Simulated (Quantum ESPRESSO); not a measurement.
InF3: band-structure run (part 1 of 2)

The run: band-structure run of InF3 (8 atoms in the cell). Method and program: Kohn-Sham DFT of a periodic cell, PBEsol, GBRV 1.5 PBEsol, no spin polarisation (Quantum ESPRESSO 7.5).

The structure derives from a Materials Project entry.

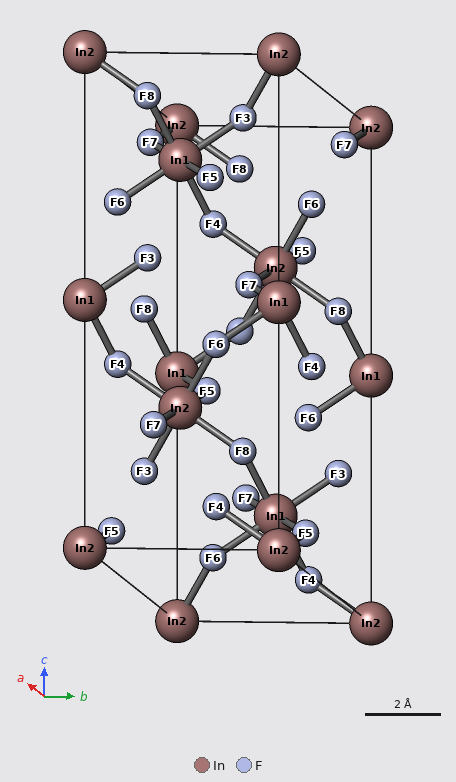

Fig. 1: The structure as given in the input (ball-and-stick view of the cell 3 times as large as that of the calculation, set on its symmetry axes, seen at an oblique angle; atoms are numbered from 1 in the order of the input). An atom can appear more than once, as a periodic image. Near neighbours in the periodic cell (some may lie outside the picture): In has 6 F at 2.08 Å; F has 2 In at 2.08 Å.

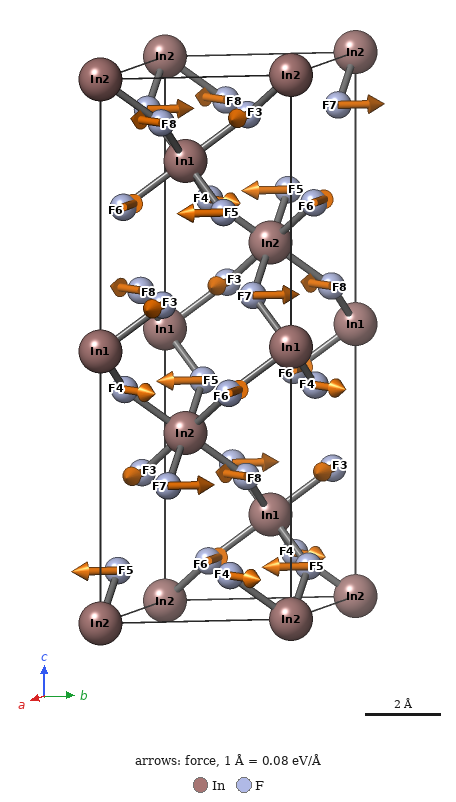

Fig. 2: Forces on the atoms as orange arrows (ball-and-stick view of the cell 3 times as large as that of the calculation, set on its symmetry axes, seen slightly off an axis; atoms are numbered from 1 in the order of the input). The largest act on all 6 F atoms (0.10 eV/Å). The geometry is not a stationary point of this energy.

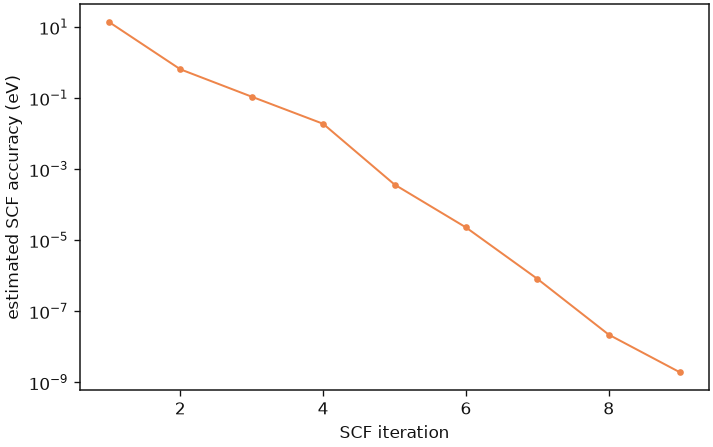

Fig. 3: Convergence of the self-consistent field: estimated SCF accuracy against the iteration. The field takes 9 iterations in all.

These pictures come from the run below.

The input:
```
&CONTROL
  calculation = 'scf'
  prefix = 'pwscf'
  outdir = './tmp'
  pseudo_dir = './pseudo'
  tprnfor = .true.
  tstress = .true.
  disk_io = 'low'
/
&SYSTEM
  ibrav = 0
  celldm(1) = 8
  nat = 8
  ntyp = 2
  ecutwfc = 56
  ecutrho = 448
  nbnd = 45
  occupations = 'smearing'
  smearing = 'fd'
  degauss = 0.00367493
/
&ELECTRONS
  conv_thr = 1.6d-09
  electron_maxstep = 120
  mixing_beta = 0.5
/
ATOMIC_SPECIES
In   114.8180 in_pbesol_v1.4.uspp.F.UPF
F     18.9984 f_pbesol_v1.4.uspp.F.UPF
CELL_PARAMETERS alat
  0.6146667716613   0.3548780260766   1.1592303186407
 -0.6146667716613   0.3548780260766   1.1592303186407
  0.0000000000000  -0.7097560521533   1.1592303186407
ATOMIC_POSITIONS crystal
In     0.5000000000    0.5000000000    0.5000000000
In     0.0000000000    0.0000000000    0.0000000000
F      0.6042907800    0.8957092200    0.2500000000
F      0.1042907800    0.7500000000    0.3957092200
F      0.7500000000    0.3957092200    0.1042907800
F      0.3957092200    0.1042907800    0.7500000000
F      0.2500000000    0.6042907800    0.8957092200
F      0.8957092200    0.2500000000    0.6042907800
K_POINTS automatic
6 6 6 0 0 0
```

File bands.in:
```
&CONTROL
  calculation = 'bands'
  prefix = 'pwscf'
  outdir = './tmp'
  pseudo_dir = './pseudo'
  disk_io = 'low'
  verbosity = 'high'
/
&SYSTEM
  ibrav = 0
  celldm(1) = 8
  nat = 8
  ntyp = 2
  ecutwfc = 56
  ecutrho = 448
  nbnd = 45
  occupations = 'smearing'
  smearing = 'fd'
  degauss = 0.00367493
/
&ELECTRONS
  conv_thr = 1d-08
  electron_maxstep = 120
  mixing_beta = 0.5
  diago_full_acc = .true.
  startingwfc = 'random'
/
ATOMIC_SPECIES
In   114.8180 in_pbesol_v1.4.uspp.F.UPF
F     18.9984 f_pbesol_v1.4.uspp.F.UPF
CELL_PARAMETERS alat
  0.6146667716613   0.3548780260766   1.1592303186407
 -0.6146667716613   0.3548780260766   1.1592303186407
  0.0000000000000  -0.7097560521533   1.1592303186407
ATOMIC_POSITIONS crystal
In     0.5000000000    0.5000000000    0.5000000000
In     0.0000000000    0.0000000000    0.0000000000
F      0.6042907800    0.8957092200    0.2500000000
F      0.1042907800    0.7500000000    0.3957092200
F      0.7500000000    0.3957092200    0.1042907800
F      0.3957092200    0.1042907800    0.7500000000
F      0.2500000000    0.6042907800    0.8957092200
F      0.8957092200    0.2500000000    0.6042907800
K_POINTS crystal
60
 0.0000000000  0.0000000000  0.0000000000 1
 0.0625000000  0.0000000000  0.0000000000 1
 0.1250000000  0.0000000000  0.0000000000 1
 0.1875000000  0.0000000000  0.0000000000 1
 0.2500000000  0.0000000000  0.0000000000 1
 0.3125000000  0.0000000000  0.0000000000 1
 0.3750000000  0.0000000000  0.0000000000 1
 0.4375000000  0.0000000000  0.0000000000 1
 0.5000000000  0.0000000000  0.0000000000 1
 0.5000000000  0.0381907868 -0.0381907868 1
 0.5000000000  0.0763815737 -0.0763815737 1
 0.5000000000  0.1145723605 -0.1145723605 1
 0.5000000000  0.1527631473 -0.1527631473 1
 0.5000000000  0.1909539341 -0.1909539341 1
 0.5000000000  0.2291447210 -0.2291447210 1
 0.7708552790  0.5000000000  0.2291447210 1
 0.7321616677  0.5000000000  0.2678383323 1
 0.6934680565  0.5000000000  0.3065319435 1
 0.6547744452  0.5000000000  0.3452255548 1
 0.6160808339  0.5000000000  0.3839191661 1
 0.5773872226  0.5000000000  0.4226127774 1
 0.5386936113  0.5000000000  0.4613063887 1
 0.5000000000  0.5000000000  0.5000000000 1
 0.4285714286  0.4285714286  0.4285714286 1
 0.3571428571  0.3571428571  0.3571428571 1
 0.2857142857  0.2857142857  0.2857142857 1
 0.2142857143  0.2142857143  0.2142857143 1
 0.1428571429  0.1428571429  0.1428571429 1
 0.0714285714  0.0714285714  0.0714285714 1
 0.0000000000  0.0000000000  0.0000000000 1
 0.0364572360  0.0000000000 -0.0364572360 1
 0.0729144721  0.0000000000 -0.0729144721 1
 0.1093717081  0.0000000000 -0.1093717081 1
 0.1458289442  0.0000000000 -0.1458289442 1
 0.1822861802  0.0000000000 -0.1822861802 1
 0.2187434163  0.0000000000 -0.2187434163 1
 0.2552006523  0.0000000000 -0.2552006523 1
 0.2916578884  0.0000000000 -0.2916578884 1
 0.3281151244  0.0000000000 -0.3281151244 1
 0.3645723605  0.0000000000 -0.3645723605 1
 0.6354276395  0.3645723605  0.0000000000 1
 0.5902850930  0.4097149070  0.0000000000 1
 0.5451425465  0.4548574535  0.0000000000 1
 0.5000000000  0.5000000000  0.0000000000 1
 0.5677138198  0.5677138198  0.1145723605 1
 0.6354276395  0.6354276395  0.2291447210 1
 0.6160808339  0.6160808339  0.2678383323 1
 0.5967340282  0.5967340282  0.3065319435 1
 0.5773872226  0.5773872226  0.3452255548 1
 0.5580404169  0.5580404169  0.3839191661 1
 0.5386936113  0.5386936113  0.4226127774 1
 0.5193468056  0.5193468056  0.4613063887 1
 0.5000000000  0.5000000000  0.5000000000 1
 0.5000000000  0.0000000000  0.0000000000 1
 0.5451425465  0.0607620601  0.0607620601 1
 0.5902850930  0.1215241202  0.1215241202 1
 0.6354276395  0.1822861802  0.1822861802 1
 0.6805701860  0.2430482403  0.2430482403 1
 0.7257127325  0.3038103004  0.3038103004 1
 0.7708552790  0.3645723605  0.3645723605 1
```

Command:
```bash
OMP_NUM_THREADS=1 mpirun -n 2 pw.x -nk 2 -in pw.in > pw.out
OMP_NUM_THREADS=1 mpirun -n 2 pw.x -nk 2 -in bands.in > bands.out
```

Output:
```
This program is part of the open-source Quantum ESPRESSO suite
     for quantum simulation of materials; please cite
         "P. Giannozzi et al., J. Phys.:Condens. Matter 21 395502 (2009);
         "P. Giannozzi et al., J. Phys.:Condens. Matter 29 465901 (2017);
         "P. Giannozzi et al., J. Chem. Phys. 152 154105 (2020);
          URL
     in publications or presentations arising from this work. More details at

     Message from routine setup:
     using ibrav=0 with symmetry is DISCOURAGED, use correct ibrav instead

     K-points division:     npool     =       2
     Subspace diagonalization in iterative solution of the eigenvalue problem:
     a serial algorithm will be used

     G-vector sticks info
     --------------------
     sticks:   dense  smooth     PW     G-vecs:    dense   smooth      PW
     Sum        3409    1697    497               124497    43947    6953

     Using Slab Decomposition

     bravais-lattice index     =            0
     lattice parameter (alat)  =       8.0000  a.u.
     unit-cell volume          =     776.8010 (a.u.)^3
     number of atoms/cell      =            8
     number of atomic types    =            2
     number of electrons       =        68.00
     number of Kohn-Sham states=           45
     kinetic-energy cutoff     =      56.0000  Ry
     charge density cutoff     =     448.0000  Ry
     scf convergence threshold =      1.6E-09
     mixing beta               =       0.5000
     number of iterations used =            8  plain     mixing
     Exchange-correlation= SLA  PW   PSX  PSC
                           (   1   4  10   8   0   0   0)

     celldm(1)=   8.000000  celldm(2)=   0.000000  celldm(3)=   0.000000
     celldm(4)=   0.000000  celldm(5)=   0.000000  celldm(6)=   0.000000

     crystal axes: (cart. coord. in units of alat)
               a(1) = (   0.614667   0.354878   1.159230 )
               a(2) = (  -0.614667   0.354878   1.159230 )
               a(3) = (   0.000000  -0.709756   1.159230 )

     reciprocal axes: (cart. coord. in units 2 pi/alat)
               b(1) = (  0.813449  0.469645  0.287547 )
               b(2) = ( -0.813449  0.469645  0.287547 )
               b(3) = ( -0.000000 -0.939290  0.287547 )

     PseudoPot. # 1 for In read from file:
     in_pbesol_v1.4.uspp.F.UPF
     Pseudo is Ultrasoft + core correction, Zval = 13.0
     Generated by new atomic code, or converted to UPF format
     Using radial grid of  889 points,  6 beta functions with:
                l(1) =   0
                l(2) =   0
                l(3) =   1
                l(4) =   1
                l(5) =   2
                l(6) =   2
     Q(r) pseudized with  6 coefficients,  rinner =    1.400   1.400   1.400
                                                       1.400   1.400

     PseudoPot. # 2 for F  read from file:
     f_pbesol_v1.4.uspp.F.UPF
     Pseudo is Ultrasoft, Zval =  7.0
     Generated by new atomic code, or converted to UPF format
     Using radial grid of  799 points,  4 beta functions with:
                l(1) =   0
                l(2) =   0
                l(3) =   1
                l(4) =   1
     Q(r) pseudized with  8 coefficients,  rinner =    0.950   0.950   0.950

     atomic species   valence    mass     pseudopotential
     In               13.00   114.81800     In( 1.00)
     F                 7.00    18.99840     F ( 1.00)

     12 Sym. Ops., with inversion, found ( 6 have fractional translation)

   Cartesian axes

     site n.     atom                  positions (alat units)
         1        In     tau(   1) = (   0.0000000  -0.0000000   1.7388455  )
         2        In     tau(   2) = (   0.0000000   0.0000000   0.0000000  )
         3        F      tau(   3) = (  -0.1791252   0.3548780   2.0286531  )
         4        F      tau(   4) = (  -0.3968960   0.0223120   1.4490379  )
         5        F      tau(   5) = (   0.2177708   0.3325660   1.4490379  )
         6        F      tau(   6) = (   0.1791252  -0.3548780   1.4490379  )
         7        F      tau(   7) = (  -0.2177708  -0.3325660   2.0286531  )
         8        F      tau(   8) = (   0.3968960  -0.0223120   2.0286531  )

     number of k points=    32  Fermi-Dirac smearing, width (Ry)=  0.0037
                       cart. coord. in units 2pi/alat
        k(    1) = (   0.0000000   0.0000000   0.0000000), wk =   0.0092593
        k(    2) = (  -0.0000000  -0.1565483   0.0479245), wk =   0.0555556
        k(    3) = (  -0.0000000  -0.3130966   0.0958490), wk =   0.0555556
        k(    4) = (   0.0000000   0.4696449  -0.1437736), wk =   0.0277778
        k(    5) = (  -0.1355748  -0.0782742   0.0958490), wk =   0.0555556
        k(    6) = (  -0.1355748  -0.2348225   0.1437736), wk =   0.1111111
        k(    7) = (  -0.1355748   0.5479191  -0.0958490), wk =   0.1111111
        k(    8) = (  -0.1355748   0.3913708  -0.0479245), wk =   0.1111111
        k(    9) = (  -0.1355748   0.2348225   0.0000000), wk =   0.0555556
        k(   10) = (  -0.2711496  -0.1565483   0.1916981), wk =   0.0555556
        k(   11) = (  -0.2711496   0.6261932  -0.0479245), wk =   0.1111111
        k(   12) = (  -0.2711496   0.4696449   0.0000000), wk =   0.0555556
        k(   13) = (   0.4067244   0.2348225  -0.2875471), wk =   0.0277778
        k(   14) = (   0.0000000  -0.0000000   0.1437736), wk =   0.0185185
        k(   15) = (   0.0000000  -0.1565483   0.1916981), wk =   0.0555556
        k(   16) = (   0.0000000   0.6261932  -0.0479245), wk =   0.0555556
        k(   17) = (   0.0000000   0.4696449   0.0000000), wk =   0.0555556
        k(   18) = (   0.0000000   0.3130966   0.0479245), wk =   0.0555556
        k(   19) = (  -0.1355748  -0.0782742   0.2396226), wk =   0.0555556
        k(   20) = (  -0.1355748   0.7044674   0.0000000), wk =   0.1111111
        k(   21) = (  -0.1355748   0.5479191   0.0479245), wk =   0.1111111
        k(   22) = (  -0.1355748   0.3913708   0.0958490), wk =   0.1111111
        k(   23) = (   0.5422993   0.3130966  -0.2396226), wk =   0.0555556
        k(   24) = (   0.5422993   0.1565483  -0.1916981), wk =   0.1111111
        k(   25) = (   0.5422993  -0.0000000  -0.1437736), wk =   0.0555556
        k(   26) = (   0.4067244   0.2348225  -0.1437736), wk =   0.0555556
        k(   27) = (   0.0000000  -0.0000000   0.2875471), wk =   0.0185185
        k(   28) = (   0.0000000   0.7827416   0.0479245), wk =   0.0555556
        k(   29) = (   0.0000000   0.6261932   0.0958490), wk =   0.0555556
        k(   30) = (   0.6778741   0.3913708  -0.1916981), wk =   0.0555556
        k(   31) = (   0.6778741   0.2348225  -0.1437736), wk =   0.0555556
        k(   32) = (   0.0000000   0.0000000  -0.4313207), wk =   0.0092593

     Dense  grid:   124497 G-vectors     FFT dimensions: (  80,  80,  80)

     Smooth grid:    43947 G-vectors     FFT dimensions: (  54,  54,  54)

     Initial potential from superposition of free atoms

     starting charge      65.0000, renormalised to      68.0000
     Starting wfcs are   42 randomized atomic wfcs +    3 random wfcs

     Self-consistent Calculation

     iteration #  1     ecut=    56.00 Ry     beta= 0.50
     Davidson diagonalization with overlap
     ethr =  1.00E-02,  avg # of iterations =  5.5

     total energy              =    -557.75064925 Ry
     estimated scf accuracy    <       1.01663306 Ry

     iteration #  2     ecut=    56.00 Ry     beta= 0.50
     Davidson diagonalization with overlap
     ethr =  1.50E-03,  avg # of iterations =  2.0

     total energy              =    -557.98175736 Ry
     estimated scf accuracy    <       0.04775594 Ry

     iteration #  3     ecut=    56.00 Ry     beta= 0.50
     Davidson diagonalization with overlap
     ethr =  7.02E-05,  avg # of iterations =  4.8

     total energy              =    -557.98444304 Ry
     estimated scf accuracy    <       0.00777601 Ry

     iteration #  4     ecut=    56.00 Ry     beta= 0.50
     Davidson diagonalization with overlap
     ethr =  1.14E-05,  avg # of iterations =  3.9

     total energy              =    -557.98490986 Ry
     estimated scf accuracy    <       0.00140872 Ry

     iteration #  5     ecut=    56.00 Ry     beta= 0.50
     Davidson diagonalization with overlap
     ethr =  2.07E-06,  avg # of iterations =  3.8

     total energy              =    -557.98508107 Ry
     estimated scf accuracy    <       0.00002692 Ry

     iteration #  6     ecut=    56.00 Ry     beta= 0.50
     Davidson diagonalization with overlap
     ethr =  3.96E-08,  avg # of iterations =  3.8

     total energy              =    -557.98508783 Ry
     estimated scf accuracy    <       0.00000168 Ry

     iteration #  7     ecut=    56.00 Ry     beta= 0.50
     Davidson diagonalization with overlap
     ethr =  2.47E-09,  avg # of iterations =  2.9

     total energy              =    -557.98508831 Ry
     estimated scf accuracy    <       0.00000006 Ry

     iteration #  8     ecut=    56.00 Ry     beta= 0.50
     Davidson diagonalization with overlap
     ethr =  9.20E-11,  avg # of iterations =  3.6

     total energy              =    -557.98508833 Ry
     estimated scf accuracy    <          1.6E-09 Ry

     iteration #  9     ecut=    56.00 Ry     beta= 0.50
     Davidson diagonalization with overlap
     ethr =  2.41E-12,  avg # of iterations =  2.2

     End of self-consistent calculation

          k = 0.0000 0.0000 0.0000 (  5465 PWs)   bands (ev):

   -18.7238 -18.2637 -18.2637 -18.1642 -18.0671 -18.0671  -9.4438  -9.4438
    -8.9709  -8.9709  -8.9440  -8.8020  -8.7987  -8.7987  -8.2647  -8.2647
    -3.5940  -1.5587  -1.5587  -1.2224   0.1460   0.2620   0.2770   0.4106
     0.4106   0.9058   0.9058   1.1992   1.3190   1.3190   1.3469   1.3469
     1.4873   1.4873   5.6494  11.1039  12.0672  13.1737  13.1737  14.2998
    15.0932  15.0932  15.6075  16.0286  16.0990

          k =-0.0000-0.1565 0.0479 (  5472 PWs)   bands (ev):

   -18.6801 -18.2596 -18.2555 -18.1710 -18.1052 -18.0856  -9.3761  -9.3747
    -8.9595  -8.9582  -8.9329  -8.8104  -8.8093  -8.8088  -8.3617  -8.3577
    -3.5015  -1.7512  -1.3737  -1.1534   0.0888   0.2055   0.4134   0.4869
     0.5899   0.6947   0.9218   1.1642   1.2022   1.2694   1.3022   1.3193
     1.4143   1.4733   6.0653  10.5693  12.3867  12.8409  13.2947  14.2436
    14.7749  15.2222  15.7982  15.9375  16.2871

          k =-0.0000-0.3131 0.0958 (  5490 PWs)   bands (ev):

   -18.5613 -18.2670 -18.2336 -18.2052 -18.1729 -18.1316  -9.1849  -9.1827
    -8.9281  -8.9250  -8.9036  -8.8411  -8.8370  -8.8323  -8.6063  -8.5984
    -3.2198  -2.2303  -0.9230  -0.8783  -0.0611   0.1992   0.2863   0.5222
     0.6278   0.7266   0.9620   1.0035   1.1367   1.1593   1.2072   1.2500
     1.3838   1.4295   7.0551   9.4898  12.5575  13.0047  13.2063  14.0167
    14.3625  14.8037  15.9887  16.7728  17.1856
```

Cost: the PBEsol band structure behind this (8 atoms in its input) took 4.6 min of wall time on 2 MPI ranks of Intel Xeon Platinum 8375C (Ice Lake). The host was shared with other jobs.
